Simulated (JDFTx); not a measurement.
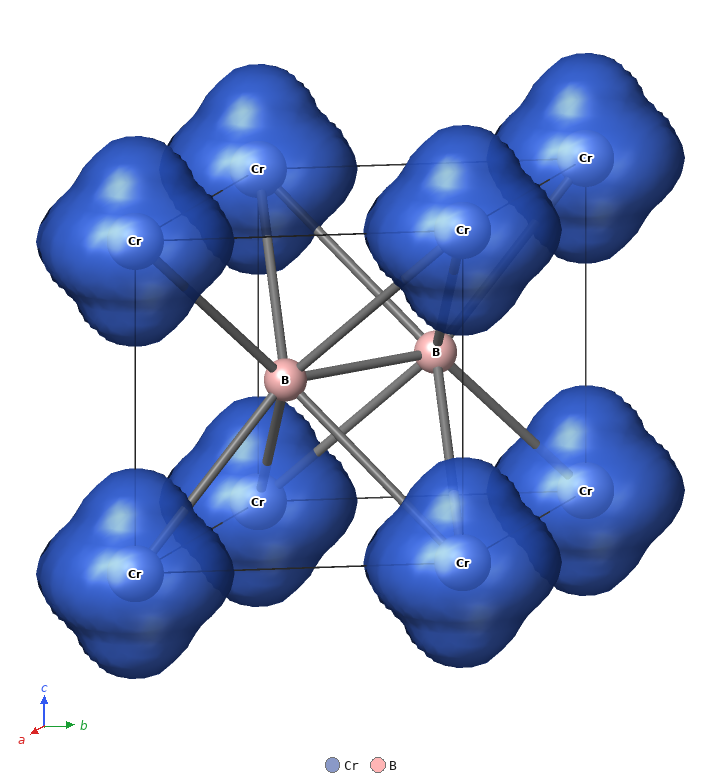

Figure. CrB2. Isosurfaces of the spin density at +0.15 (blue) and −0.15 e/Å³ (red), seen slightly off an axis. Sticks mark near contacts.

Space group P6/mmm; computed pressure about −20 GPa in this cell; spin-polarised.

Method: Kohn-Sham DFT of a periodic cell, PBEsol, PseudoDojo-SR-PBEsol-0.4.1-standard in JDFTx.

The density is the valence pseudo-density of a pseudopotential calculation; it isn't the true density close to the nuclei.

```xyz
3
Lattice="3.0283 0.0000 0.0000 -1.5141 2.6225 0.0000 0.0000 0.0000 3.1302" Properties=species:S:1:pos:R:3 pbc="T T T"
Cr    0.0000    0.0000    0.0000
B     1.5141    0.8742    1.5651
B     0.0000    1.7484    1.5651
```

**Describe the spin distribution.**

The largest spin moments sit on Cr: +1.8 μB in one cell of 3 atoms, with smaller moments on other sites: B (up to −0.06 μB): parallel main moments, as the calculation's own cell holds one site of this kind. The cell of the calculation (3 atoms) carries 1.7 μB of net spin moment.

A run of the PBEsol equation of state behind this (3 atoms in its input) took 2.5 min on one thread of Intel Xeon 6975P-C (Granite Rapids). The command was `jdftx -c 1 -i CrB2.in -o CrB2.out`. The host was shared with other jobs, which can slow a run.
